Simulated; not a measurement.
**SnO₂: density, localisation and related maps**

Input file:

```
crystal:
  lattice:
    - [5.0679172417, 0.0, 0.0]
    - [0.0, 5.0679172417, 0.0]
    - [0.0, 0.0, 5.0679172417]
  atoms:
    - { symbol: Sn, position: [0.0, 0.5, 0.5] }
    - { symbol: Sn, position: [0.5, 0.5, 0.0] }
    - { symbol: Sn, position: [0.5, 0.0, 0.5] }
    - { symbol: Sn, position: [0.0, 0.0, 0.0] }
    - { symbol: O, position: [0.3396403698, 0.1603596302, 0.8396403698] }
    - { symbol: O, position: [0.1603596302, 0.8396403698, 0.3396403698] }
    - { symbol: O, position: [0.8396403698, 0.3396403698, 0.1603596302] }
    - { symbol: O, position: [0.6603596302, 0.6603596302, 0.6603596302] }
    - { symbol: O, position: [0.3396403698, 0.3396403698, 0.3396403698] }
    - { symbol: O, position: [0.1603596302, 0.6603596302, 0.8396403698] }
    - { symbol: O, position: [0.8396403698, 0.1603596302, 0.6603596302] }
    - { symbol: O, position: [0.6603596302, 0.8396403698, 0.1603596302] }
basis:
  ecutwfc: 420
kpoints:
  mp_grid: { grid: [6, 6, 6] }
hamiltonian:
  xc: lda
scf:
  occupations: { method: gaussian, width: 0.05 }
output:
  forces: true
  stress: true
  eigenvalues: true
  write_density: true
  write_potential: true
  elf: true
  volumetric_format: npy
```

Launched as:

```sh
dft run input.yaml --threads 2 --pin off --max-ram 5120MiB --backend cpu --events-out ev --progress --plain --runs-dir out
```

Below, planes, directions and counts refer to the conventional cell (a = 5.07 Å, b = 5.07 Å, c = 5.07 Å, α = 90.00°, β = 90.00°, γ = 90.00°).

Space group Pa-3; a structure from a database of computed crystals, not necessarily the ambient phase.

Computed with an electronic-structure code, DFT LDA, scalar-relativistic, plane waves, PAW.

Core electrons are frozen (PAW), and the valence fields are smoothed inside the atomic spheres.

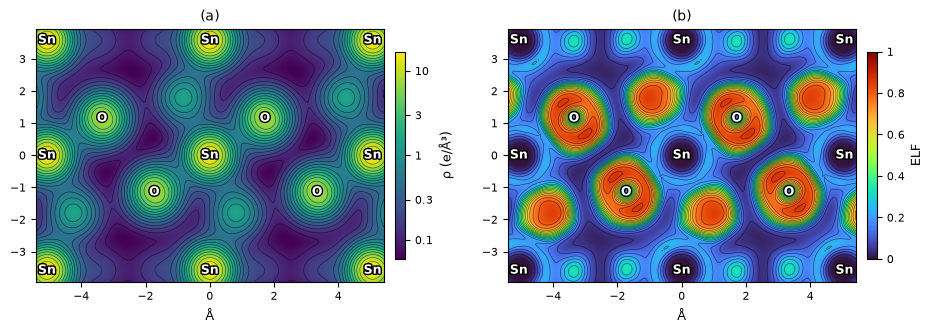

Figure 1. (a) valence electron density; (b) ELF on the (101) plane of the conventional cell.

### What does the map show?

Atoms in the plane: Sn and O. Atoms just off the plane (O, 0.6 Å away) can leave unmarked features too. Sn–O (2.07 Å): ρ at the midpoint is about 0.66 e/Å³; the ELF peaks at about 0.80 in the valence shell of O, 0.6 Å from its nucleus, and is about 0.25 at the midpoint (no localised pair shows between them). Between the atoms the lowest density in this plane is 0.06 e/Å³. The ELF also peaks beside O, away from the bonds: lone-pair regions.

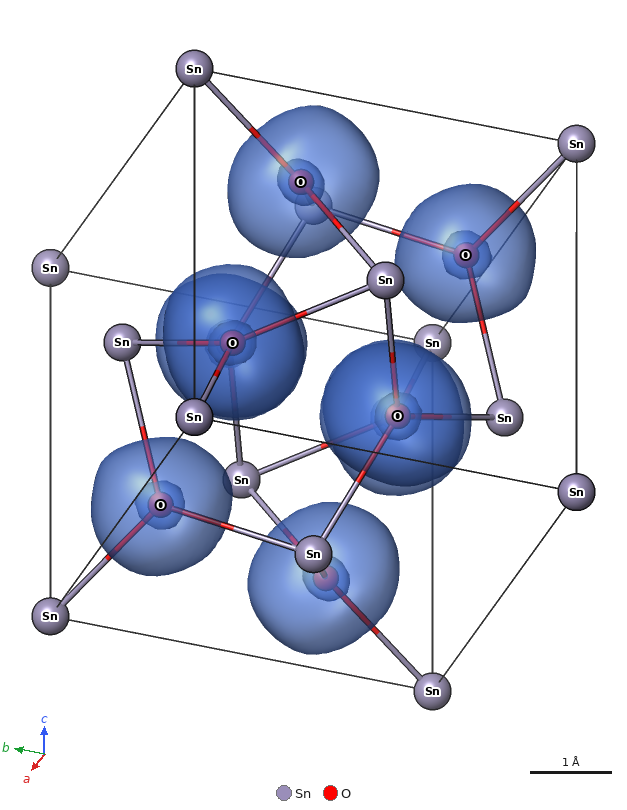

Figure 2. Isosurface of the ELF at 0.6 (blue), seen at an oblique angle. Core shells and regions of very low density are left out. Sticks mark near contacts.

### Describe the localisation domains.

At this value the surface marks out eight regions wrapped around O (the valence shell of each), counted in one cell of 12 atoms. Regions shared between cells count once.

### Metal or insulator at this level of theory?

It is gapped, with a Kohn–Sham gap of 1.1 eV on the k-point mesh (the band edges may lie off the mesh, which would make the gap smaller).

Timing: the LDA single point behind this (12 atoms in its input) took 20 s of wall time on 2 threads of Intel Xeon at 2.5 GHz (Skylake/Cascade Lake), with a peak memory of 0.51 GiB. The host was shared with other jobs. The program was a development build.
